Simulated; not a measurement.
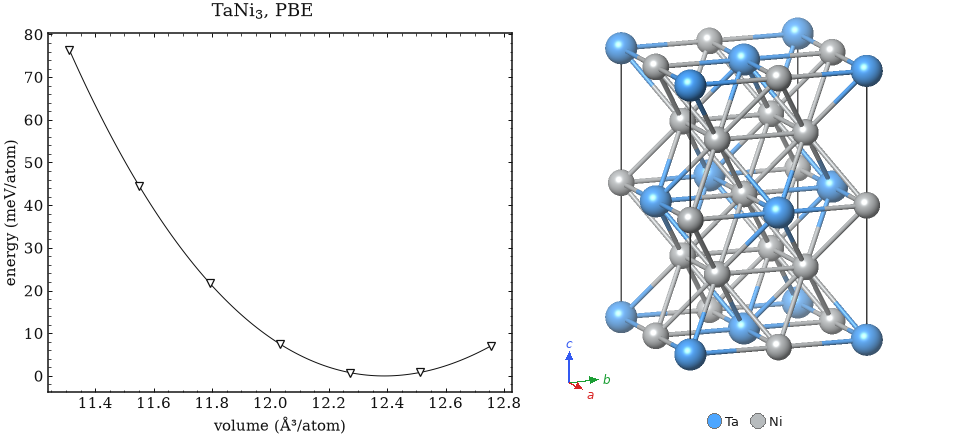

Plotted: energy against volume for TaNi₃, space group Fmmm (No. 69). The conventional cell is drawn beside the plot.

Cell as given: a = 4.498 Å, b = 4.495 Å, c = 3.605 Å, α = 66.41°, β = 66.33°, γ = 47.26°; 4 atoms.

How it was computed, with an electronic-structure code: plane-wave DFT, collinear spins; energies at scaled volumes of the given cell, shape and fractions fixed, counted from the fit's minimum, third-order Birch-Murnaghan fit. Level: PBE, collinear spin.

```csv
setting,value
k mesh,8×8×8
occupations,Fermi–Dirac
smearing width,0.05 eV
potentials,built-in PAW
wave cutoff,420 eV
density cutoff,1680 eV
```

Question: What equilibrium volume and bulk modulus follow from the curve?

Answer: A third-order Birch–Murnaghan fit gives V0 = 12.39 Å³/atom, B0 = 220 GPa and B′ = 4.5.

Limits of the calculation: the atomic fractions, and in a volume scan the shape, are frozen while scaling, which makes layered, chain and framework solids too stiff.

Run time: the PBE equation of state behind this (4 atoms in its input) took 1.7 min (wall time) on 2 threads of Intel Xeon at 2.7 GHz. The host was shared, and the program was a development build.
